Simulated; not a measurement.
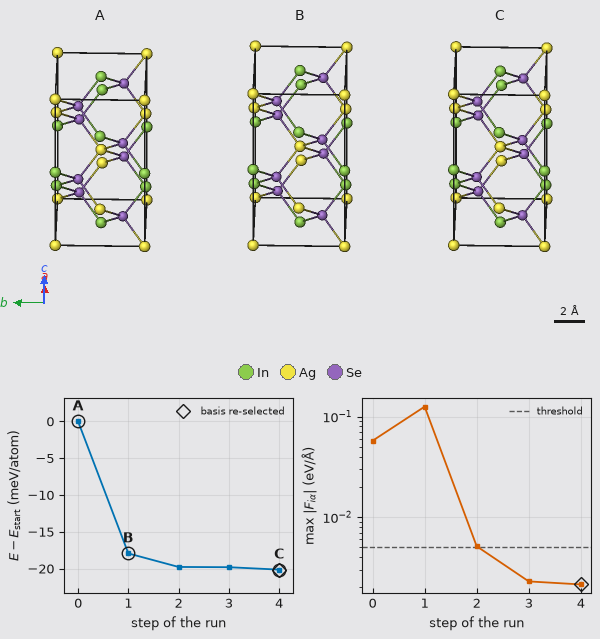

Frames of a relaxation of crystalline InAgSe2 (set up in I-42d), marked on the history of the run. The picture is a ball-and-stick view of the conventional cell (2 times the calculation's cell), seen from a free direction. Lengths and directions refer to the drawn axes.

All numbers below come from an electronic-structure code, DFT PBE, scalar-relativistic, plane waves, PAW. Set-up: plane-wave cutoff 420 eV; k-point mesh 8 × 8 × 8; occupations gaussian; smearing width 0.01 eV; no spin polarisation; cell and atoms relaxed; force threshold 0.005 eV/Å; at most 80 steps.

What happens along the run?

Answer. The energy falls by 20.1 meV per atom in 3 accepted moves (4 points after the start). Largest force component: 0.058 eV/Å at the start, 0.0021 eV/Å at the end. Pressure: 3.54 GPa at the start and −0.01 GPa at the end. The SCF was repeated once at an unchanged geometry on a basis and grid sized afresh for the cell, which shifted the energy by 0.3 meV per atom at most. The largest moves relative to the cell, 0.024 Å, are those of Se atoms. Ag and In stay in place. The drawn cell changes as follows: a = b 6.090 → 6.196 Å (+1.7 %), c 11.670 → 12.067 Å (+3.4 %); the volume changes by +7.0 %. Near-neighbour distances that change, for instance: Ag–Se 2.601 → 2.674 Å, In–Se 2.601 → 2.646 Å. The space group stays I-42d (No. 122). Energy changes below include the shifts from bases selected anew. From step 0 to 1: volume +8.9 %, energy −17.9 meV per atom. From step 1 to 4: volume −1.7 %, energy −2.2 meV per atom.

The PBE cell relaxation behind this (8 atoms in its input) took 4.4 min of wall time on 2 threads of Arm Neoverse V2, with a peak memory of 1 GiB. Launch command: `dft run input.yaml --threads 2 --pin off --max-ram 5120MiB --backend cpu --events-out ev --progress --plain --runs-dir out`. The host was shared, and the program was a development build.
